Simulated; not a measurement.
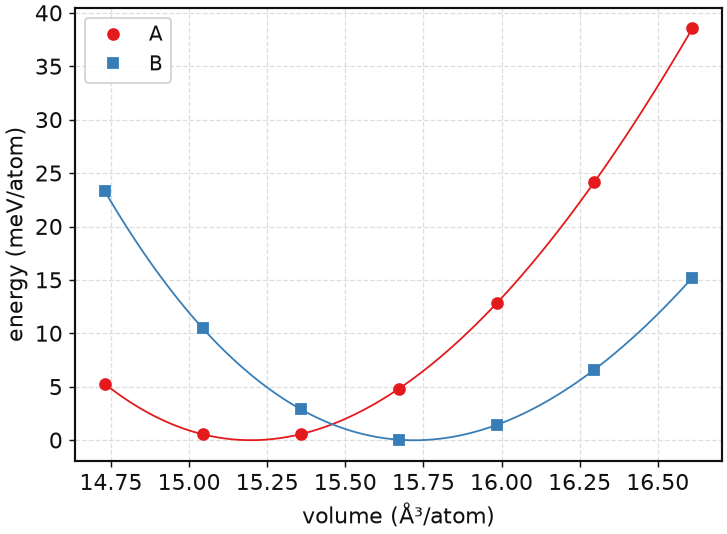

The figure compares two calculations of the energy against volume, each curve from its own zero. The first is for Al₂Cu, space group I4/mmm (No. 139).

The cell holds 3 atoms.

Calculation: plane-wave DFT, no spin polarisation; energies at scaled volumes of the given cell, shape and fractions fixed, counted from the fit's minimum, third-order Birch-Murnaghan fit. Level: LDA.

| setting | value |
| --- | --- |
| k mesh | 9×9×9 |
| occupations | Fermi–Dirac |
| smearing width | 0.05 eV |
| potentials | built-in PAW |
| wave cutoff | 420 eV |
| density cutoff | 1680 eV |

In the second, the level changes from LDA to r2SCAN. The second calculation uses wave cutoff 500.0 eV.

Q: Which of A and B is the second calculation, and what did the change do?

A: B. The equilibrium volume rises from 15.20 to 15.72 Å³/atom (+3.4 %) and the bulk modulus falls from 111 to 107 GPa (−3.6 %).

For both, limits of the calculation: the atomic fractions, and in a volume scan the shape, are frozen while scaling, which makes layered, chain and framework solids too stiff.

V0 and the bulk modulus come from third-order Birch–Murnaghan fits.

Wall-clock times with 3 atoms in the input: LDA single point (7 runs), 1.9 to 3.4 s each; r2SCAN single point (7 runs), 5 to 7.3 s each; LDA equation of state, 18 s; r2SCAN equation of state, 42 s. They ran on 2 threads of Arm Neoverse V1. Each time covers all that its run computed. The hosts were shared, so the times are rough. The program was a development build.
